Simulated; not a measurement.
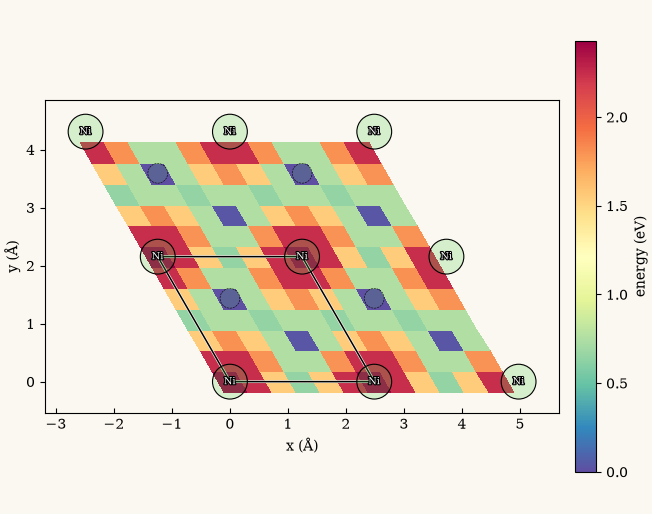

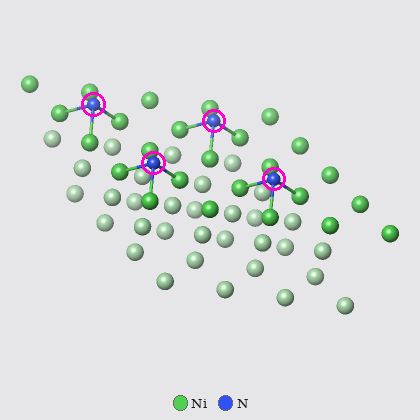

Energy landscape of N on a Ni(111) slab cut from the Fm-3m phase, its upper half relaxed before the scan (12 atoms of substrate and one adsorbate in a 2 × 2 cell). N is moved over the surface cell; relaxed at each place: the height of the adsorbate's atoms; substrate rigid; the origin of the map has the adsorbate above Ni9. Places are given modulo a cell vector. The map is drawn in real space over the plane of the surface. The scan uses a 6 × 6 grid; 10 points were computed and 26 follow by symmetry. Places are given in fractions of the 1 × 1 surface cell. All energies are given in eV relative to the lowest grid point. Energies and slopes of some neighbouring points disagree (a jump in structure or state, or too coarse a mesh). The magnetic moment jumps between some neighbouring points. The electronic state followed may not be the lowest one. Method: DFT PBE, scalar-relativistic, plane waves, PAW. Settings: cutoff 420 eV, k-mesh 6×6×1, gaussian smearing 0.1 eV, spin-polarised.

The picture shows one coloured cell a grid point, labelled circles for the atoms of the top layer and small ones for the second layer, the outline of one cell of the 2 × 2 shown. The second picture is the structure at the lowest point; rings mark the moved atoms.

### What does the map say about the system?

The lowest grid point is at a threefold hollow over a second-layer Ni atom, (2/6, 4/6) of the cell vectors. The highest grid point, the top site over a surface Ni atom, (0/6, 0/6) of the cell vectors, lies 2.43 eV above the lowest. At the lowest point the adsorbate has 3 Ni at 1.75 Å as nearest neighbours, at the highest 1 Ni at 1.61 Å. Its relaxed height above the top atom is 1.01 Å at the lowest and 1.61 Å at the highest point.

The values on the grid:

| second ↓, first → | 0/6 | 1/6 | 2/6 | 3/6 | 4/6 | 5/6 |
| --- | --- | --- | --- | --- | --- | --- |
| 5/6 | 2.24 | 1.81 | 0.75 | 0.75 | 1.81 | 2.24 |
| 4/6 | 1.55 | 0.75 | 0.00 | 0.75 | 1.55 | 1.79 |
| 3/6 | 0.65 | 0.75 | 0.75 | 0.65 | 0.75 | 0.75 |
| 2/6 | 1.55 | 1.81 | 1.55 | 0.75 | 0.03 | 0.75 |
| 1/6 | 2.24 | 2.24 | 1.79 | 0.75 | 0.75 | 1.79 |
| 0/6 | 2.43 | 2.24 | 1.55 | 0.65 | 1.55 | 2.24 |

Each point was launched as `dft run input.yaml --threads 8 --pin off --max-ram 22528MiB --backend cpu --events-out ev --progress --plain --runs-dir out`. The whole map (10 points run) took 43 min on 8 threads of Arm Neoverse N1, on a shared host.

PAW datasets: the set soft_1.
